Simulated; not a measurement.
# What a change does: single-point calculation on TaW

System: TaW (Cmmm, 2 atoms in the cell).
Method of the first run: Kohn-Sham DFT of a periodic cell, LDA, built-in PAW, no spin polarisation.

The structure derives from a Materials Project entry. Text and figures count atoms from 1; the logs count them from 0 in places.

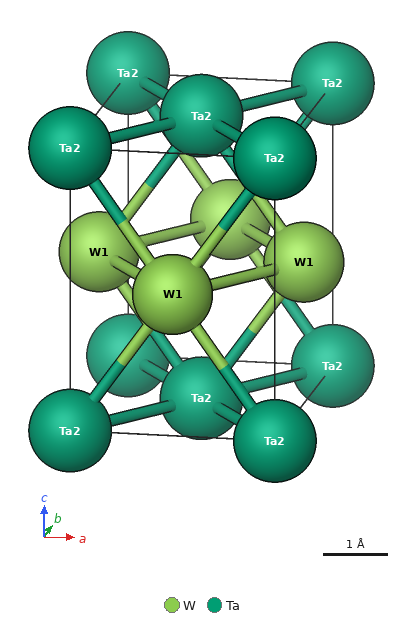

**Figure 1.** The structure as given in the input (ball-and-stick view of the cell 2 times as large as that of the calculation, set on its symmetry axes, seen slightly off an axis; atoms are numbered from 1 in the order of the input). Near neighbours in the crystal (not all of them lie inside the picture): W has 4 Ta at 2.83 Å and 4 W at 2.87 Å; Ta has 4 Ta at 2.87 Å and 4 W at 2.83 Å.

**The input, the first run**
```yaml
crystal:
  lattice:
    - [1.6457864113, -2.3522727815, 0.0]
    - [1.6457864113, 2.3522727815, 0.0]
    - [0.0, 0.0, 4.6100757941]
  atoms:
    - { symbol: W, position: [0.5, 0.5, 0.5] }
    - { symbol: Ta, position: [0.0, 0.0, 0.0] }
hamiltonian:
  xc: lda
  pseudopotentials: { kind: paw }
kpoints:
  mp_grid: { grid: [10, 10, 6] }
scf:
  occupations: { method: fermi_dirac, width: 0.05 }
output:
  forces: true
  stress: true
  eigenvalues: true
```

Launched with:
```bash
dft run input.yaml --threads 2 --pin off --max-ram 5632MiB --backend cpu --events-out ev --progress --plain --runs-dir out
```

Hardware: 2 threads of Intel Xeon @ 2.90GHz (Ice Lake), 128 GiB of memory available, shared host.

**Output, shortened to warnings, some set-up lines, iterations and results (the first run)**
```
Basis set: ecut = 420 eV, 701 PW (Γ)
Symmetry: 8 space group operations
k-points: 124 of 600
Initial density: superposition of atomic densities (neutral atoms: chi_scale 0, normalization atom), corrected by the library's trained network
[...]
SCF iter   1: F=—  HF=-19812.361924 eV  |F-HF|=—  |Δ(HF+E_count)|=         —  Δρ=6.81e-3  dr2=1.74e-2  ethr=1.77e-3  ⟨swp⟩=5.4  Hψ=9690  notcnv=0
SCF iter   2: F=—  HF=-19812.360299 eV  |F-HF|=—  |Δ(HF+E_count)|=   1.62e-3  Δρ=4.37e-3  dr2=8.12e-3  ethr=6.44e-5  ⟨swp⟩=1.2  Hψ=3260  notcnv=0
SCF iter   3: F=—  HF=-19812.358555 eV  |F-HF|=—  |Δ(HF+E_count)|=   1.74e-3  Δρ=2.92e-4  dr2=2.67e-5  ethr=3.01e-5  ⟨swp⟩=2.0  Hψ=2829  notcnv=0
SCF iter   4: F=—  HF=-19812.358548 eV  |F-HF|=—  |Δ(HF+E_count)|=   7.19e-6  Δρ=9.44e-5  dr2=7.58e-6  ethr=9.90e-8  ⟨swp⟩=2.0  Hψ=3536  notcnv=0
SCF iter   5: F=—  HF=-19812.358547 eV  |F-HF|=—  |Δ(HF+E_count)|=   9.06e-7  Δρ=3.78e-5  dr2=1.03e-6  ethr=2.81e-8  ⟨swp⟩=1.0  Hψ=2219  notcnv=0
SCF iter   6: F=-19812.358547 eV  HF=-19812.358547 eV  |F-HF|=6.02e-8  |Δ(HF+E_count)|=   1.26e-7  Δρ=1.01e-5  dr2=6.85e-8  ethr=3.70e-10  ⟨swp⟩=4.2  Hψ=8328  notcnv=0
SCF 1 converged in 6 iterations: F = -19812.358547 eV  dr2 = 6.85e-8
SCF converged after 6 iterations
Free energy (F): -19812.358547 eV
Harris-Foulkes:  -19812.358547 eV  (|F-HF|=6.02e-8)
Internal energy: -19812.343636 eV  (E = F + TS)
E sigma→0 (E₀):  -19812.351091 eV
Entropy (-TS):   -0.014911 eV (-7.455 meV/atom)
Fermi energy:    18.629636 eV
--- Per-component energies (eV) ---
  E_band       = -230.195574
  E_kinetic    = 811.636320
  E_local      = -1241.820315  (includes V_loc(G=0)·N_el)
  E_nonlocal   = 26.747812
  E_hartree    = 430.768592
  E_xc         = -479.906973
  E_vxc        = -440.510869  (∫ρ·V_xc dr)
  E_paw        = -16458.117331  (= ΣΔE_a)
  E_vpaw       = -247.783341  (= ΣTr[D̂ρ^β])
  E_aug_tail   = 0.000080  (compensation charges beyond the density's cutoff)
  E_ewald      = -2902.193877
  E_core_change = 0.542056  (= ΣΔE_core)
  E_smearing   = -0.014911  (= −TS)
  E_closure    = -0.000000  (closes the sum)
  Σ components = -19812.358547   (vs F -19812.358547, Δ=0.00e0)
--- Forces (eV/Å), atoms counted from 1 ---
  atom   1  W      0.00000000     0.00000000     0.00000000
  atom   2  Ta     0.00000000     0.00000000     0.00000000
  max |Σ_I F_I| component: 3.94e-31 eV/Å
--- Stress (GPa, compression-positive) ---
      -22.023865       0.000000       0.000000
        0.000000     -22.409025       0.000000
        0.000000       0.000000     -22.645328
  P = ⅓ Tr σ = -22.3594 GPa (-223.594 kbar)
```

The input of the second run differs as follows (lines with − go, lines with + come):
```diff
-  xc: lda
+  xc: r2scan
+  write_density: true
+  write_potential: true
+  elf: true
+  volumetric_format: npy
```

How does the second run compare with the first run?

The total energies belong to different methods, so their difference says nothing on which is more stable or more accurate. The pressure goes from −22.36 to −14.10 GPa. The functional changes from LDA to r2SCAN. The SCF takes 7 iterations against 6. The default cutoff goes from 420 to 500 eV with the change. The plane waves at Γ go from 701 to 903. On the same kind of shared host the second run took about 2.2 times as long.

**Output, shortened to warnings, some set-up lines, iterations and results (the second run)**
```
Basis set: ecut = 500 eV, 903 PW (Γ), exchange–correlation on 96×96×144 points (64 copies of the dense FFT grid, shifted against one another)
Symmetry: 8 space group operations
k-points: 124 of 600
Initial density: superposition of atomic densities (neutral atoms: chi_scale 0, normalization atom), corrected by the library's trained network
[...]
SCF iter   1: F=—  HF=-20341.626553 eV  |F-HF|=—  |Δ(HF+E_count)|=         —  Δρ=7.46e-3  dr2=2.48e-2  dr2_τ=5.46e-2  ethr=1.77e-3  ⟨swp⟩=5.8  Hψ=10466  notcnv=0
SCF iter   2: F=—  HF=-20341.647692 eV  |F-HF|=—  |Δ(HF+E_count)|=   2.11e-2  Δρ=4.02e-3  dr2=2.80e-3  dr2_τ=8.07e-4  ethr=9.19e-5  ⟨swp⟩=2.2  Hψ=4017  notcnv=0  defer=19
SCF iter   3: F=—  HF=-20341.649059 eV  |F-HF|=—  |Δ(HF+E_count)|=   1.37e-3  Δρ=2.03e-3  dr2=4.22e-3  dr2_τ=2.91e-4  ethr=1.04e-5  ⟨swp⟩=2.0  Hψ=2925  notcnv=0  defer=19
SCF iter   4: F=—  HF=-20341.648643 eV  |F-HF|=—  |Δ(HF+E_count)|=   4.15e-4  Δρ=4.98e-4  dr2=2.59e-4  dr2_τ=1.36e-5  ethr=1.04e-5  ⟨swp⟩=2.0  Hψ=2781  notcnv=0  defer=19
SCF iter   5: F=—  HF=-20341.648621 eV  |F-HF|=—  |Δ(HF+E_count)|=   2.19e-5  Δρ=1.14e-4  dr2=3.28e-6  dr2_τ=2.62e-7  ethr=9.60e-7  ⟨swp⟩=1.6  Hψ=2339  notcnv=0  defer=19
SCF iter   6: F=—  HF=-20341.648624 eV  |F-HF|=—  |Δ(HF+E_count)|=   3.03e-6  Δρ=2.99e-5  dr2=4.68e-7  dr2_τ=6.27e-8  ethr=1.21e-8  ⟨swp⟩=2.3  Hψ=3698  notcnv=0  defer=19
SCF iter   7: F=-20341.648624 eV  HF=-20341.648624 eV  |F-HF|=3.06e-9  |Δ(HF+E_count)|=   4.47e-8  Δρ=5.35e-6  dr2=4.65e-9  dr2_τ=4.94e-10  ethr=3.70e-10  ⟨swp⟩=10.0  …
SCF 1 converged in 7 iterations: F = -20341.648624 eV  dr2 = 4.65e-9
SCF converged after 7 iterations
Free energy (F): -20341.648624 eV
Harris-Foulkes:  -20341.648624 eV  (|F-HF|=3.06e-9)
Internal energy: -20341.634870 eV  (E = F + TS)
E sigma→0 (E₀):  -20341.641747 eV
Entropy (-TS):   -0.013755 eV (-6.877 meV/atom)
Fermi energy:    18.812215 eV
--- Per-component energies (eV) ---
  E_band       = -248.768128
  E_kinetic    = 812.676090
  E_local      = -1229.351492  (includes V_loc(G=0)·N_el)
  E_nonlocal   = 16.003388
  E_hartree    = 430.094329
  E_xc         = -451.708270
  E_vxc        = -479.498183  (∫ρ·V_xc dr)
  E_paw        = -17015.810841  (= ΣΔE_a)
  E_vpaw       = -253.314799  (= ΣTr[D̂ρ^β])
  E_aug_tail   = 0.000031  (compensation charges beyond the density's cutoff)
  E_vtau       = 24.527722  (kinetic-family band-sum trace: ∫τ·v_τ [+ j·A + Jᵃ·Aᵃ] dr)
  E_ewald      = -2902.193877
  E_core_change = -1.344229  (= ΣΔE_core)
  E_smearing   = -0.013755  (= −TS)
  E_closure    = 0.000000  (closes the sum)
  Σ components = -20341.648624   (vs F -20341.648624, Δ=0.00e0)
--- Forces (eV/Å), atoms counted from 1 ---
  atom   1  W     -0.00000000     0.00000000     0.00000000
  atom   2  Ta     0.00000000     0.00000000     0.00000000
  max |Σ_I F_I| component: 6.11e-30 eV/Å
--- Stress (GPa, compression-positive) ---
      -13.879483       0.000000       0.000000
        0.000000     -13.635578       0.000000
        0.000000       0.000000     -14.781884
  P = ⅓ Tr σ = -14.0990 GPa (-140.990 kbar)
```

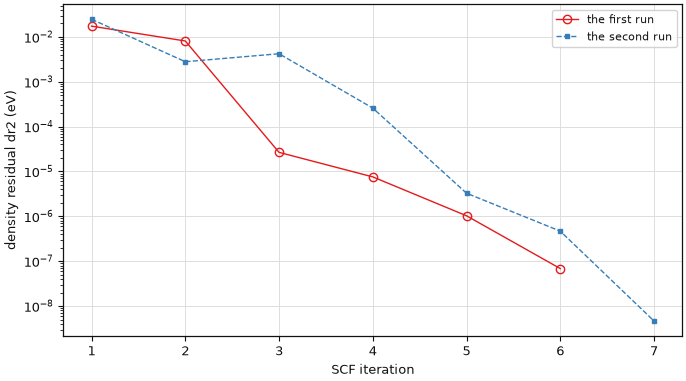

**Figure 2.** Convergence of the two runs: density residual dr2 against the SCF iteration. The first run takes 6 iterations in all, and the second run takes 7.

**The two runs side by side**

| quantity | the first run | the second run |
| --- | --- | --- |
| outcome | converged | converged |
| free energy per atom (eV) | −9906.1793 | −10170.8243 |
| energy per atom, smearing taken to zero (eV) | −9906.1755 | −10170.8209 |
| gap on the mesh (eV) | 0.00 | 0.00 |
| pressure (GPa) | −22.36 | −14.10 |
| largest force (eV/Å) | 0.000 | 0.000 |
| SCF iterations | 6 | 7 |
| irreducible k-points | 124 | 124 |
| plane waves at Γ | 701 | 903 |
| wall time (shared host) | 2.1 s | 4.7 s |

For both runs: Spin–orbit coupling is left out, which matters for Ta and W. For the first run: The cell is under a tension of 22 GPa at this level, so it is not at its volume of zero pressure. For the second run: The cell is under a tension of 14.1 GPa at this level, so it is not at its volume of zero pressure.
